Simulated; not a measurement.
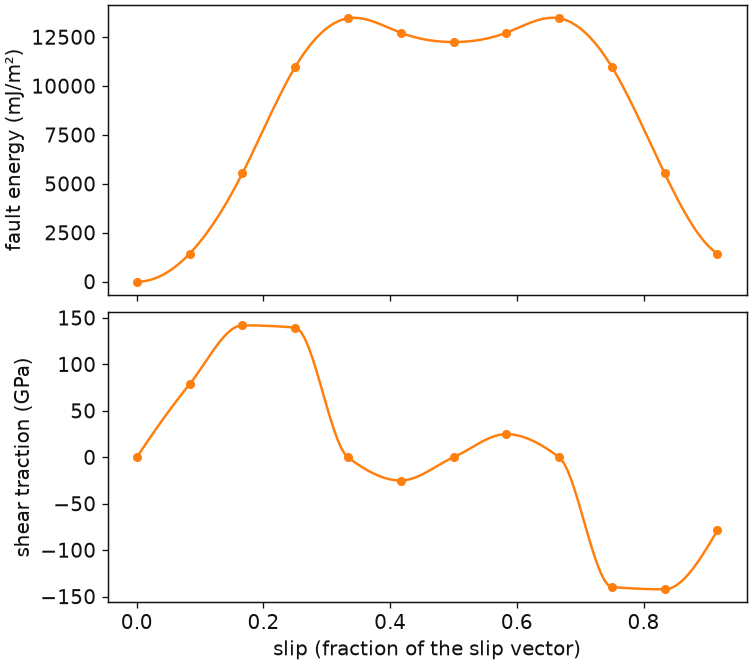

Plotted: fault energy and shear traction against slip for C, space group P6_3/mmc (No. 194).

Structure:
```yaml
crystal:
  lattice:
    - [-2.51156, 0.00000, 0.00000]
    - [-1.25578, -2.17508, 0.00000]
    - [0.00000, 0.00000, 12.54107]
  atoms:
    - { symbol: C, position: [0.33333, 0.33333, 0.93756] }
    - { symbol: C, position: [0.33333, 0.33333, 0.27089] }
    - { symbol: C, position: [0.33333, 0.33333, 0.60423] }
    - { symbol: C, position: [0.66667, 0.66667, 0.10423] }
    - { symbol: C, position: [0.66667, 0.66667, 0.43756] }
    - { symbol: C, position: [0.66667, 0.66667, 0.77089] }
    - { symbol: C, position: [0.33333, 0.33333, 0.06241] }
    - { symbol: C, position: [0.33333, 0.33333, 0.39574] }
    - { symbol: C, position: [0.33333, 0.33333, 0.72907] }
    - { symbol: C, position: [0.66667, 0.66667, 0.22907] }
    - { symbol: C, position: [0.66667, 0.66667, 0.56241] }
    - { symbol: C, position: [0.66667, 0.66667, 0.89574] }
```

How it was computed, with an electronic-structure code: rigid slide of a crystal across a plane by tilting cell vector c, one fault a cell, unrelaxed, by plane-wave density functional theory with PAW datasets, free energies less that of the undisturbed cell; scalar-relativistic. Level: PBE, no spin polarisation.

- wave cutoff: 420 eV
- k mesh: 10×10×2
- occupations: Gaussian
- smearing width: 0.05 eV
- k shift: (0, 0, 0) (mesh steps)
- start: relaxed
- height of the cut: 0 (fraction of cell vector c)
- slip vector: (1, 1) (multiples of cell vectors a and b)

The points at slip 0.5833, 0.6667, 0.75, 0.8333 and 0.9167 follow from computed ones by symmetry.

Q: How high is the barrier to slip, and is there a metastable fault?

A: The highest fault energy among the points, a lower bound to the barrier to rigid slip along this vector, is 13500 mJ/m² at slip 0.333; a local minimum of 12300 mJ/m² at slip 0.5 lies on this line, which needn't make it a metastable fault.

Q: Read off the course of the shear traction.

A: It goes from 0 GPa at slip 0.0000 to −79 GPa at 0.9167, not monotonically, with a high of 142 GPa at 0.1667 and a low of −142 GPa at 0.8333.

Q: What does the calculation give for the spacing at cut?

A: 1.57 Å.

Note: gap closes along the scan on a mesh chosen for the insulator.

Run times: 7 of the runs behind this (PBE single point; inputs of 12 atoms) took 1.7 to 7 s of wall time each (median 5.9 s), on 2 threads of Arm Neoverse V2. Launch command: `dft run input.yaml --threads 2 --pin off --max-ram 5120MiB --backend cpu --events-out ev --progress --plain --runs-dir out`. The hosts were shared, so the times are rough. The program was a development build.
